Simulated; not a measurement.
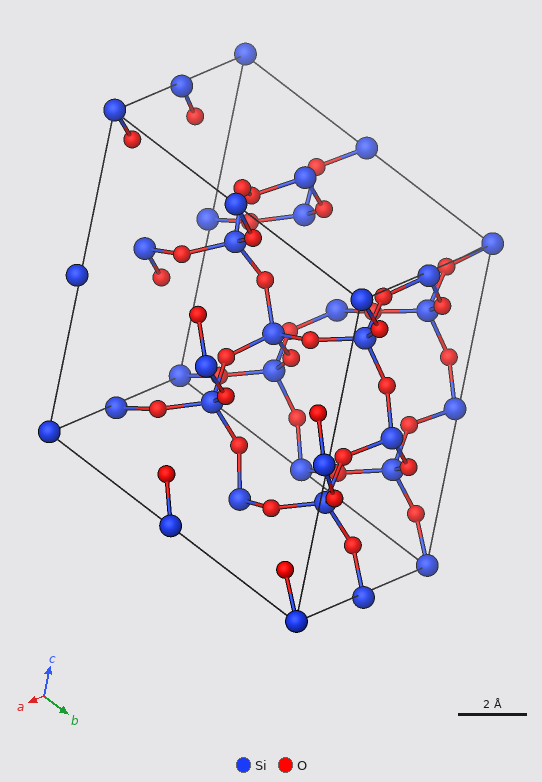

**Figure 1.** The structure (ball-and-stick view of the cell of the calculation, seen slightly off an axis). An atom can appear more than once, as a periodic image. Near neighbours in the periodic cell (some may lie outside the picture): Si has 4 O at 1.62 to 1.68 Å; O has 2 Si at 1.62 to 1.64 Å; O has 1 O at 1.49 Å and 1 Si at 1.68 Å.

# Run report: Si$_{16}$O$_{33}$, single-point calculation (part 1 of 2)

Si$_{16}$O$_{33}$ (defect cell, 49 atoms in the cell), computed with DFT PBE, scalar-relativistic, plane waves, PAW, spin-polarised.

The structure derives from an entry of the Crystallography Open Database.

Output
```
Engine: dft, aarch64-unknown-linux-gnu
Pseudopotentials: kind: paw
Pseudopotential: Si, paw, valence charge 4, recommended cutoff 420 eV (normal), Si.paw
Pseudopotential: O, paw, valence charge 6, recommended cutoff 420 eV (normal), O.paw
Functional definition: PBE
  parameter kappa = 0.804
  parameter beta = 0.06672455060314922
  exchange = pbe_x(kappa = kappa, mu = beta*pi^2/3)
  correlation = pbe_c(beta = beta)
Crystal: 49 atoms, lattice volume = 675.251 Å³
Basis set: ecut = 420 eV, 13185 PW (Γ), exchange–correlation on 128×128×144 points (8 copies of the dense FFT grid, shifted against one another)
Bands: 181, of which v1, the nominal top of the filled ones, is band 131 counted from 1 (130 counted from 0)
Symmetry: 1 space group operations
Space group: P1 (ITA 1), of the structure as read, at distance tolerance 8.8e-5 Å
Magnetic group: BNS 1.1 (UNI 1), of the structure as read, at distance tolerance 8.8e-5 Å
k-points: 8
Non-local potential: Si, projectors of the file, l = 0: 2, l = 1: 2, l = 2: 2
Non-local potential: O, projectors of the file, l = 0: 2, l = 1: 2, l = 2: 1
PAW form: soft (Blöchl's): semilocal exchange-correlation on the pseudo side does not see the compensation charge
PAW one-centre angular grid: Si, 110 points (default); XC on 64 Gauss nodes
PAW one-centre angular grid: O, 110 points (default); XC on 64 Gauss nodes
Initial density: superposition of atomic densities (chi_scale 0.1, normalization cell, long waves kept (reshape's long-wave potential 0.15 eV rms))
Starting moments: Σ|m| = 0.8 μB on 4 of 49 sites
Initial wavefunctions: pseudopotential atomic-orbital guess
Functional: x = pbe(κ = 0.804, μ = 0.2195149727645171), c = pbe(β = 0.06672455060314922)
SCF iter   1: F=—  HF=-28974.641439 eV  |F-HF|=—  |Δ(HF+E_count)|=         —  Δρ=6.31e-2 (↑6.16e-2 ↓6.31e-2)  dr2=9.38e1  dr2_m=1.17e-1  M=0.000 μB ∫|m|=0.131 μB  β_m=0.30  ethr=3.10e-3  ⟨swp⟩=6.3  Hψ=13015  notcnv=0  defer=196
preconditioner: auto → Resta (q_TF=auto, 2.330 Å⁻¹)  ε∞=2.7  [insulator: Δε(μ)=3.953 eV  Ē_g=17.737 eV  σ=0.050 eV  W_gap=1.00  n_scr=144 (ndim 8)  ℏωp=23.1 eV  f_vac=0.091  D(μ)=0.00/eV (n_scr^D=0)  ε∞_Penn≈2.7]
spin=Collinear: Resta preconditioning applied to the charge; magnetization (m = ρ↑ − ρ↓) channel mixes plain (no charge-response kernel on spin).
SCF iter   2: F=—  HF=-28951.810852 eV  |F-HF|=—  |Δ(HF+E_count)|=    2.28e1  Δρ=2.94e-2 (↑2.85e-2 ↓2.94e-2)  dr2=1.98e1  dr2_m=6.20e-2  M=0.000 μB ∫|m|=0.103 μB  β_m=0.30  ethr=3.10e-3  ⟨swp⟩=3.0  Hψ=5644  notcnv=0  defer=674
SCF iter   3: F=—  HF=-28947.529728 eV  |F-HF|=—  |Δ(HF+E_count)|=    4.28e0  Δρ=1.57e-2 (↑1.57e-2 ↓1.56e-2)  dr2=2.79e0  dr2_m=3.31e-2  M=0.000 μB ∫|m|=0.080 μB  β_m=0.30  ethr=3.10e-3  ⟨swp⟩=2.6  Hψ=5338  notcnv=0  defer=674
SCF iter   4: F=—  HF=-28947.464569 eV  |F-HF|=—  |Δ(HF+E_count)|=   6.52e-2  Δρ=2.57e-3 (↑2.57e-3 ↓2.34e-3)  dr2=8.28e-2  dr2_m=1.76e-2  M=0.000 μB ∫|m|=0.062 μB  β_m=0.30  ethr=1.06e-3  ⟨swp⟩=2.0  Hψ=5566  notcnv=0  defer=674
SCF iter   5: F=—  HF=-28947.495019 eV  |F-HF|=—  |Δ(HF+E_count)|=   3.05e-2  Δρ=1.91e-3 (↑1.91e-3 ↓1.74e-3)  dr2=2.93e-2  dr2_m=9.59e-3  M=0.000 μB ∫|m|=0.050 μB  β_m=0.30  ethr=3.16e-5  ⟨swp⟩=2.5  Hψ=3759  notcnv=0  defer=674
SCF iter   6: F=—  HF=-28947.526436 eV  |F-HF|=—  |Δ(HF+E_count)|=   3.14e-2  Δρ=1.10e-3 (↑9.39e-4 ↓1.10e-3)  dr2=3.53e-3  dr2_m=5.26e-3  M=0.000 μB ∫|m|=0.038 μB  β_m=0.30  ethr=1.12e-5  ⟨swp⟩=2.0  Hψ=4444  notcnv=0  defer=674
SCF iter   7: F=—  HF=-28947.531860 eV  |F-HF|=—  |Δ(HF+E_count)|=   5.42e-3  Δρ=7.25e-4 (↑6.93e-4 ↓7.25e-4)  dr2=5.25e-4  dr2_m=2.91e-3  M=0.000 μB ∫|m|=0.029 μB  β_m=0.30  ethr=1.35e-6  ⟨swp⟩=2.0  Hψ=4738  notcnv=0  defer=674
Mixer restart at iter 7: flushing history
spin-set hold released at iteration 7 (site moments contracting): the magnetisation degrees of freedom join the quasi-Newton model from the next iteration; the mixer history was flushed
SCF iter   8: F=—  HF=-28947.532615 eV  |F-HF|=—  |Δ(HF+E_count)|=   7.55e-4  Δρ=5.35e-4 (↑5.18e-4 ↓5.35e-4)  dr2=2.70e-4  dr2_m=1.62e-3  M=0.000 μB ∫|m|=0.023 μB  β_m=0.65  ethr=2.00e-7  ⟨swp⟩=2.0  Hψ=3574  notcnv=0  defer=674
SCF iter   9: F=—  HF=-28947.533718 eV  |F-HF|=—  |Δ(HF+E_count)|=   1.10e-3  Δρ=3.76e-5 (↑3.27e-5 ↓3.76e-5)  dr2=1.07e-5  dr2_m=5.32e-6  M=0.000 μB ∫|m|=0.003 μB  β_m=0.72  ethr=1.03e-7  ⟨swp⟩=3.2  Hψ=5111  notcnv=0  defer=674
SCF iter  10: F=—  HF=-28947.534247 eV  |F-HF|=—  |Δ(HF+E_count)|=   5.29e-4  Δρ=1.77e-5 (↑1.77e-5 ↓1.41e-5)  dr2=4.06e-6  dr2_m=4.56e-7  M=0.000 μB ∫|m|=0.001 μB  β_m=0.69  ethr=4.08e-9  ⟨swp⟩=2.0  Hψ=4796  notcnv=0  defer=674
SCF iter  11: F=—  HF=-28947.534248 eV  |F-HF|=—  |Δ(HF+E_count)|=   1.40e-6  Δρ=4.71e-6 (↑4.36e-6 ↓4.71e-6)  dr2=3.75e-7  dr2_m=5.36e-8  M=0.000 μB ∫|m|=0.000 μB  β_m=0.77  ethr=1.55e-9  ⟨swp⟩=2.0  Hψ=4285  notcnv=0  defer=674
SCF iter  12: F=—  HF=-28947.534249 eV  |F-HF|=—  |Δ(HF+E_count)|=   4.57e-7  Δρ=1.44e-6 (↑1.44e-6 ↓1.17e-6)  dr2=4.38e-8  dr2_m=1.30e-9  M=0.000 μB ∫|m|=0.000 μB  β_m=0.76  ethr=3.82e-11  ⟨swp⟩=15.5  Hψ=18479  notcnv=0
SCF iter  13: F=—  HF=-28947.534249 eV  |F-HF|=—  |Δ(HF+E_count)|=   2.87e-8  Δρ=7.69e-7 (↑6.68e-7 ↓7.69e-7)  dr2=1.01e-8  dr2_m=5.72e-10  M=0.000 μB ∫|m|=0.000 μB  β_m=0.72  ethr=1.67e-11  ⟨swp⟩=4.0  Hψ=8192  notcnv=0
SCF iter  14: F=-28947.534249 eV  HF=-28947.534249 eV  |F-HF|=4.29e-10  |Δ(HF+E_count)|=   2.96e-9  Δρ=3.58e-7 (↑2.80e-7 ↓3.58e-7)  dr2=1.92e-9  dr2_m=1.57e-10  M=0.000 μB ∫|m|=0.000 μB  ethr=3.84e-12  ⟨swp⟩=3.4  Hψ=6847  notcnv=0
SCF 1 converged in 14 iterations: F = -28947.534249 eV  dr2 = 1.92e-9
  greatest PAW one-centre occupation: 0.874 electrons in one spin orbital (limit 2), on the O atom at site 48 (counted from 0), in its partial waves of l = 0
```

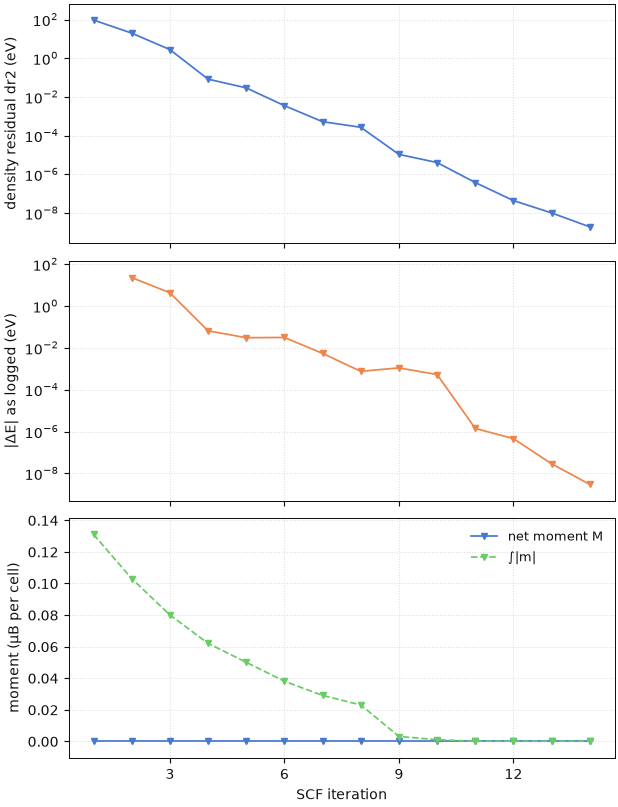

**Figure 2.** Convergence of the self-consistent field: density residual dr2, size of the energy change and magnetic moment against the SCF iteration. The residual falls at every step. The net moment stays at 0.0 μB per cell, and ∫|m| falls to zero.

```
WARN: the starting moments were not kept: the SCF closed with an absolute magnetisation of 1.4e-5 μB, where they sum to 0.8 μB in size (4 sites). That is at most 0.1 of that sum. Measured as dr2_m measures the in/out step, that magnetisation stands 3.3e-11 eV from none, at or under the dr2_threshold of 1.0e-7 eV: it is no larger than a step whose dr2_m would equal this threshold. The system may hold no moment; this SCF shows only that its start led to no more than that. To try another start: raise the starting moments (crystal.atoms[].spin, magnetization.per_species, magnetization.initial_magnetization, or on a non-collinear deck that types none of these the spinor_matrix: blocks that start its atoms; where the total moment is fixed, keep their sum and leave initial_magnetization as it is; typed ones take the place of any that the run laid by itself, positive ones on a crystal's lanthanoids without a Hubbard term where scf.initial_density.shell_occupations: [] is typed) or, if the notice of its spin-set hold's release reads "site moments contracting" or "site moments show no strong build", lengthen the hold (scf.mixing.spin_hold: { on: { confirm: 4 } }). Each may lead to a state that holds a moment. A second SCF, from the converged charge density, with the starting moments and any scf.initial_density.shell_occupations laid on it anew, would have followed, and was not run: the deck does not ask for one (magnetization.retry_lost_moments is false, the default). To let it run, set magnetization.retry_lost_moments: true and run the deck again, where that key's refused combinations let it; where memory then withholds it, that run's warning says so.
SCF converged after 14 iterations
Magnetization: 0.0000 μB (131.0000 up, 131.0000 down)
Absolute magnetization: 0.0000 μB (∫|ρ↑−ρ↓|, with the PAW one-centre terms)
Spin contamination: 0.0000 ħ² per cell (⟨S²⟩ above its minimum at these occupations)
Per-site moments (μB) at R_I (Å): [(1.1207002795772456e-9, 0.6680939266878627), (9.554408209904653e-8, 0.670712517569997), (4.463419048668359e-11, 0.669727086588519), (1.0610722481548033e-9, 0.6673972092931283), (-2.9298941090848347e-10, 0.6707087238688785), (2.80965572152933e-9, 0.6681704648513366), (2.1578094363412452e-7, 0.6685236637285313), (1.6571922438461826e-9, 0.6691913004876021), (1.129598308754686e-9, 0.6706682176455772), (1.8137042731983573e-7, 0.6681720402136171), (1.4492788756291856e-7, 0.668570936661264), (1.2725072981756399e-9, 0.6697921605133721), (9.56541364520098e-10, 0.6680787530313883), (4.774141958611218e-10, 0.6707068451419245), (2.165613335369694e-9, 0.6692262662701879), (8.825035610036134e-10, 0.6674140023361014), (-1.6853208375051618e-9, 0.6691913004876021), (-1.7161114621412345e-6, 0.6685236637285313), (3.545249717770191e-8, 0.668570936661264), (-2.2440508056286123e-9, 0.6707087238688785), (-4.163374408374522e-9, 0.6690521401295739), (-6.304380680637015e-9, 0.6707068451419245), (3.9536486345308823e-8, 0.6692262662701879), (-8.431446886145455e-10, 0.6690450931033486), (-2.887354189584837e-9, 0.6720284190378019), (-1.851683852492473e-6, 0.6681720402136171), (5.3011605377025934e-8, 0.6731939254686818), (-3.2522367632242143e-9, 0.6692831122433393), (-3.5581257695967014e-9, 0.6711460689253769), (-4.86908158389969e-9, 0.6715847746765418), (7.453954846479151e-8, 0.6700489882952787), (-2.282741137694859e-9, 0.6712567651211947), (-9.541517018906576e-9, 0.6711338306866647), (9.091969858273119e-8, 0.6728428305661956), (-1.6351675280014783e-6, 0.6147667560591249), (8.315134870965603e-10, 0.67104562073714), (-3.6336811708967716e-9, 0.6680787530313883), (3.61852494660175e-8, 0.6711165122856427), (-3.554698324892581e-9, 0.6710108205664055), (-5.13793758109482e-9, 0.6673972092931283), (-4.510118792052299e-9, 0.6681704648513366), (9.1836125426011e-8, 0.671658261879898), (3.199283786347449e-8, 0.6698867532803385), (8.655871781215031e-8, 0.6731720349578278), (4.112410188219356e-8, 0.6720801628412725), (-6.830207765017496e-9, 0.6710583653120846), (-4.710871182700476e-9, 0.6712397802644257), (-3.619097977383016e-9, 0.6691762548492939), (-9.354949217905274e-7, 0.6147667560591249)]
Free energy (F): -28947.534249 eV
Harris-Foulkes:  -28947.534249 eV  (|F-HF|=4.29e-10)
Internal energy: -28947.534249 eV  (E = F + TS)
E sigma→0 (E₀):  -28947.534249 eV
Fermi energy:    4.579022 eV
--- Per-component energies (eV) ---
  E_band       = -1363.445807
  E_kinetic    = 6600.637034
  E_local      = -17747.783621  (includes V_loc(G=0)·N_el)
  E_nonlocal   = 1969.357773
  E_hartree    = 6477.221617
  E_xc         = -3340.495829
  E_vxc        = -3885.425637  (∫ρ·V_xc dr)
  E_paw        = -13452.264060  (= ΣΔE_a)
  E_vpaw       = -1254.759262  (= ΣTr[D̂ρ^β])
  E_aug_tail   = 0.084807  (compensation charges beyond the density's cutoff)
  E_ewald      = -9454.291970
  E_smearing   = -0.000000  (= −TS)
  E_closure    = -0.000000  (closes the sum)
  Σ components = -28947.534249   (vs F -28947.534249, Δ=0.00e0)
--- Forces (eV/Å), atoms counted from 1 ---
  atom   1  Si     0.00044693     0.00108015    -0.00607783
  atom   2  Si    -0.00219887    -0.00560575    -0.00326558
  atom   3  Si     0.00056161    -0.00668762     0.00135816
  atom   4  Si     0.00096039     0.00048874     0.00469483
  atom   5  Si    -0.00192577     0.00611394    -0.00278730
  atom   6  Si     0.00627441     0.00312544    -0.00124208
  atom   7  Si     0.00341290     0.01105931     0.03313096
  atom   8  Si     0.00522442    -0.00053001    -0.00246678
  atom   9  Si     0.00105623    -0.00336155     0.00503320
  atom  10  Si    -0.01102375     0.00578528    -0.00379936
  atom  11  Si    -0.00308162     0.00340008    -0.01570194
  atom  12  Si    -0.00134418    -0.00531523    -0.00100683
  atom  13  Si     0.00093445    -0.00379696     0.00306697
  atom  14  Si     0.00050468     0.00658523    -0.00227087
  atom  15  Si    -0.00453214    -0.00010197    -0.00223023
  atom  16  Si    -0.00128765    -0.00160759     0.00130236
  atom  17  O     -0.00168771    -0.00055837    -0.00140795
  atom  18  O      0.00415309    -0.00322931    -0.00920204
  atom  19  O     -0.00273776    -0.00167188     0.00341518
  atom  20  O      0.00086045    -0.00129197     0.00138699
  atom  21  O      0.00027057     0.00057991    -0.00087668
  atom  22  O     -0.00087550    -0.00011888    -0.00146291
  atom  23  O      0.00498583    -0.00113867     0.00399406
  atom  24  O     -0.00061110    -0.00063465    -0.00032903
  atom  25  O     -0.00196860     0.00049177     0.00115861
  atom  26  O     -0.00076392     0.00063166     0.00156780
  atom  27  O     -0.00078152     0.00322021     0.00663738
  atom  28  O     -0.00190547     0.00190224    -0.00301083
  atom  29  O     -0.00222580    -0.00052241     0.00106777
  atom  30  O      0.00104662    -0.00372096    -0.00593095
  atom  31  O     -0.00576775    -0.00275243    -0.00352649
  atom  32  O     -0.00046780     0.00168133     0.00159064
  atom  33  O      0.00246072    -0.00014910    -0.00070555
  atom  34  O      0.00377182    -0.00108841     0.00038476
  atom  35  O     -0.03042684    -0.00329634    -0.00904675
  atom  36  O     -0.00432008     0.00134964     0.00282056
  atom  37  O      0.00060811    -0.00085444     0.00108905
  atom  38  O     -0.00101701    -0.00007492     0.00299109
  atom  39  O      0.00236929     0.00125382    -0.00126067
  atom  40  O      0.00129256     0.00274580    -0.00029270
  atom  41  O     -0.00259783    -0.00050155    -0.00430547
  atom  42  O      0.00065398    -0.00420536     0.00582331
  atom  43  O      0.00128585    -0.00148654     0.00559739
  atom  44  O      0.00169593     0.00128971    -0.00678283
  atom  45  O      0.00293191     0.00277556    -0.00259044
  atom  46  O      0.00113379    -0.00402636     0.00100151
  atom  47  O      0.00032151     0.00097045    -0.00076532
  atom  48  O      0.00081150     0.00390104     0.00253489
  atom  49  O      0.03357075    -0.00209769     0.00072804
  max |Σ_I F_I| component: 5.16e-5 eV/Å
--- Band table (eV; the first three rows and the last of 16) ---
  k-point 0 ↑: bands = ["-18.9741", "-17.6929", "-17.3076", "-17.2996", "-17.2734", "-17.1470", "-16.8559", "-16.8520", "-16.8183", "-16.7851", "-16.7831", "-16.5796", "-16.3360", "-16.3133", "-16.3053", "-16.0989", "-15.7669", "-15.7632", "-15.7138", "-15.7115", "-15.7070", "-15.6884", "-15.6830", "-15.6691", "-15.6519", "-15.6476", "-15.6437", "-15.6348", "-15.6320", "-15.6252", "-15.6175", "-15.5755", "-12.9607", "-7.3540", "-6.5712", "-6.5054", "-6.5047", "-6.3095", "-5.7231", "-5.6340",
      "-5.6169", "-5.5106", "-5.4661", "-5.1735", "-4.6095", "-4.4458", "-4.4017", "-4.2823", "-3.9810", "-3.8763", "-3.7577", "-3.6580", "-3.6418", "-3.6052", "-3.5818", "-3.5708", "-3.4502", "-3.4222", "-3.3970", "-3.3615", "-3.3195", "-3.2369", "-3.2310", "-3.2046", "-3.1391", "-2.7435", "-1.8466", "-1.4392", "-1.4049", "-1.3709", "-1.3587", "-1.3457", "-1.3123", "-1.3023", "-1.1848", "-1.0341", "-1.0070", "-0.9820", "-0.9468", "-0.9322",
      "-0.8832", "-0.8516", "-0.7920", "-0.6965", "-0.6419", "-0.6309", "-0.5973", "-0.5640", "-0.5614", "-0.5208", "-0.4370", "-0.3954", "-0.3947", "-0.1986", "-0.1711", "-0.1627", "-0.0913", "-0.0866", "-0.0539", "-0.0276", "0.0084", "0.0460", "0.0565", "0.1214", "0.1596", "0.2038", "0.4139", "0.5207", "0.5480", "0.5603", "0.6115", "0.6303", "0.6966", "0.7758", "0.8475", "0.9803", "0.9927", "1.0206", "1.0346", "1.0413",
      "1.0537", "1.0810", "1.0966", "1.1215", "1.1823", "1.1953", "1.2549", "1.2997", "1.3099", "1.7459", "2.3495", "6.8476", "7.3094", "9.4271", "9.5872", "9.6383", "9.6693", "10.0877", "10.2078", "10.3388", "10.4518", "10.5186", "10.5489", "10.6192", "10.6875", "10.7046", "10.7220", "10.8312", "10.8360", "10.8961", "11.1191", "11.2376", "11.3072", "11.3374", "11.3773", "11.4157", "11.4402", "11.4694", "11.5356", "11.6238",
      "11.6491", "11.7512", "11.9493", "12.3048", "12.3615", "12.3989", "12.5333", "12.5619", "12.6380", "12.6643", "12.7207", "12.7543", "12.7737", "12.7831", "12.8496", "12.9250", "12.9463", "13.0609", "13.1384", "13.2212", "13.2375"]
```

Cost: the run behind this (49 atoms in its input) took 3.5 min of wall time on 4 threads of Arm Neoverse V1, with a peak memory of 3.3 GiB. The command was `dft run input.yaml --threads 4 --pin off --max-ram 10240MiB --backend cpu --events-out ev --progress --plain --runs-dir out`. The host was shared with other jobs. The program was a development build.
